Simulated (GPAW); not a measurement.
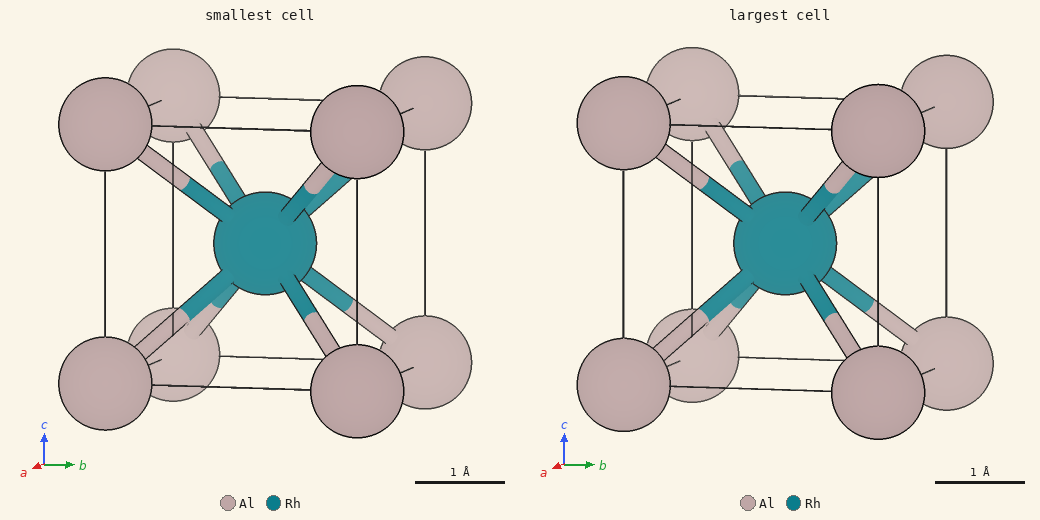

AlRh, caesium chloride (CsCl, B2) type, space group Pm-3m (No. 221), relaxed (cell and atoms, zero pressure) with five choices of dispersion term on top of PBEsol; the smallest and the largest of the relaxed conventional cells are drawn to one scale (sticks follow a distance rule). The start was a structure listed in the Materials Project. It needn't be the stable form of this composition.

Alike in all runs: GPAW 26.7.0; functional PBEsol; potentials PAW data sets generated in the run's folder for this functional; cutoff 600 eV; k mesh 9 × 9 × 9 on the run's cell of 2 atoms; occupations fermi-dirac, width 0.05 eV; no spin polarisation; no spin-orbit coupling. All runs are metallic.

| level | volume (Å³/atom) | a (Å) |
| --- | --- | --- |
| D3 | 12.91 | 2.956 |
| D3(BJ) | ? | ? |
| D4 | 12.99 | 2.962 |
| D3(BJ)-ATM | 12.94 | 2.958 |
| none | 13.24 | 2.981 |

Fill in the row of D3(BJ).

Volume 12.85 Å³/atom; a 2.951 Å. That is the smallest volume of all.

Order the levels by the relaxed volume, smallest first.

D3(BJ) (12.85 Å³/atom), D3 (12.91 Å³/atom), D3(BJ)-ATM (12.94 Å³/atom), D4 (12.99 Å³/atom), none (13.24 Å³/atom). Rows within a few tenths of a per cent can't be told apart.

Caveat: later steps reuse the first step's grids; pairwise dispersion terms can overbind metals strongly.

Cost: 5 timed runs behind this (inputs of 2 atoms) took 41 to 47 s of wall time each (median 42 s), on one thread of Arm Neoverse V1. For example: PBEsol+D3 cell relaxation, 41 s; PBEsol cell relaxation, 41 s; PBEsol+D3(BJ) cell relaxation, 44 s; PBEsol+D4 cell relaxation, 47 s. Each time covers all that its run computed. The hosts were shared with other jobs.
